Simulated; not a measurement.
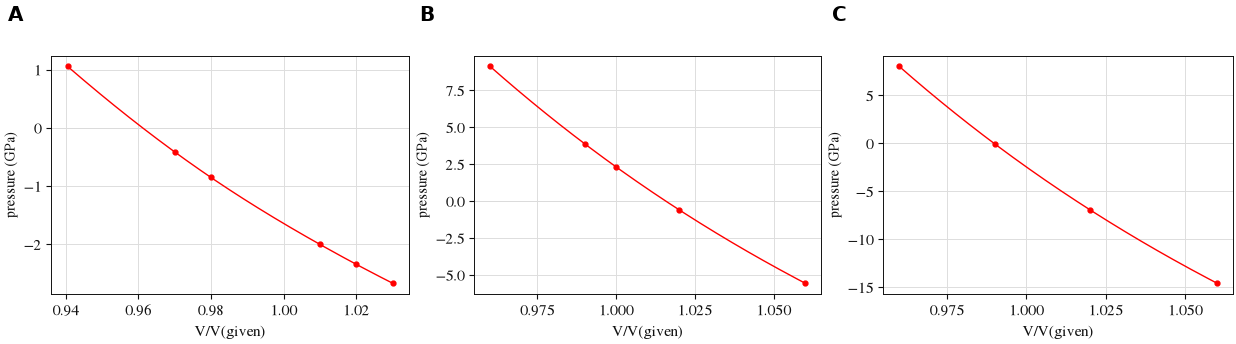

Each panel shows the pressure against V/V(given) for one of these solids: HfO₂, Fm-3m (No. 225), 11.2 Å³/atom; Sn, I4/mmm (No. 139), 29.5 Å³/atom; TiSi₂, Fddd (No. 70), 14.0 Å³/atom.

Calculation: periodic Kohn-Sham DFT of a crystal at fixed atoms, scaled to the stated factor times the given cell; pressure positive in compression. Level: PBE.

### Which panel belongs to which solid?

A is Sn (pressure from −2.669 GPa to 1.054 GPa); B is TiSi₂ (pressure from −5.6 GPa to 9.1 GPa); C is HfO₂ (pressure from −14.6 GPa to 8.0 GPa).

For HfO₂, limits of the calculation: no spin-orbit coupling on heavy atoms.

For Sn, limits of the calculation: field gradient without spin-orbit coupling on heavy atoms; no gap: field gradients move with the k mesh; the atomic fractions, and in a volume scan the shape, are frozen while scaling, which makes layered, chain and framework solids too stiff.

For TiSi₂, limits of the calculation: no gap: field gradients move with the k mesh; the atomic fractions, and in a volume scan the shape, are frozen while scaling, which makes layered, chain and framework solids too stiff.

Run times: 15 timed runs behind this took 2.8 to 21 s of wall time each (median 5.8 s), on 1 to 2 threads of Intel Xeon 6975P-C (Granite Rapids) or Intel Xeon Platinum 8488C (Sapphire Rapids). The hosts were shared with other jobs. The program was a development build.
